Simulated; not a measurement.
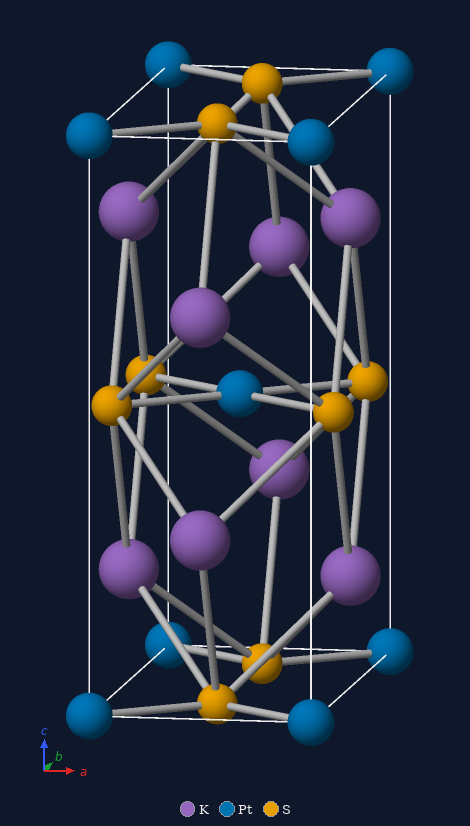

The figure gives a ball-and-stick picture of the atoms, viewed slightly off an axis. The lines enclose the conventional unit cell; boundary atoms appear with their images. Cell: a = 3.62 Å, b = 7.15 Å, c = 9.46 Å, α = 90.00°, β = 90.00°, γ = 90.00°.

Origin: a structure as deposited in the Crystallography Open Database, scaled to 102.9 % of the listed volume; unrelaxed. The program was used for an electronic-structure calculation on it.

Explain the picture.

The solid is K2PtS2. Space group: Immm (No. 71). Lattice: body-centred orthorhombic. It has 10 atoms to the cell (4 K, 2 Pt, 4 S). K is linked to six S at about 3.3 Å. Each Pt is bonded to four S in a distorted square planar arrangement at about 2.4 Å. Each S atom is coordinated by six K and two Pt (about 3.3 Å to K, 2.4 Å to Pt). With all bonds counted the structure is a three-dimensional framework. Leaving out the bonds to K, what remains is PtS2 chains along [100].

Level of theory and settings: unnamed code, DFT, PAW plane waves, PBE, a cutoff energy of 420 eV, k-points about 0.24 Å⁻¹ apart, Gaussian smearing of 0.029 eV, no spin polarisation.

How large a gap does the method give, if there is one?

A semiconductor at this level, with a gap of 1.20 eV on the k-mesh.

How charged are the atoms, by the Bader scheme?

K +0.78 e; Pt +0.01 e; S -0.79 e.

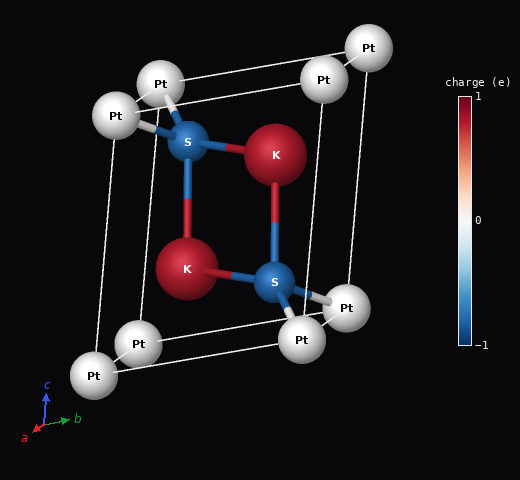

The atoms coloured by those charges. The run's cell of 5 atoms is drawn, so axes and origin can differ from the first picture.

Does this geometry sit at a stationary point of the energy?

No. The largest force is 0.06 eV/Å, on S. The pressure is 0.6 GPa, so the cell would expand.

The run behind this (5 atoms in its input) needed 34 s of wall time on one thread (processor not recorded). The program was a development build.
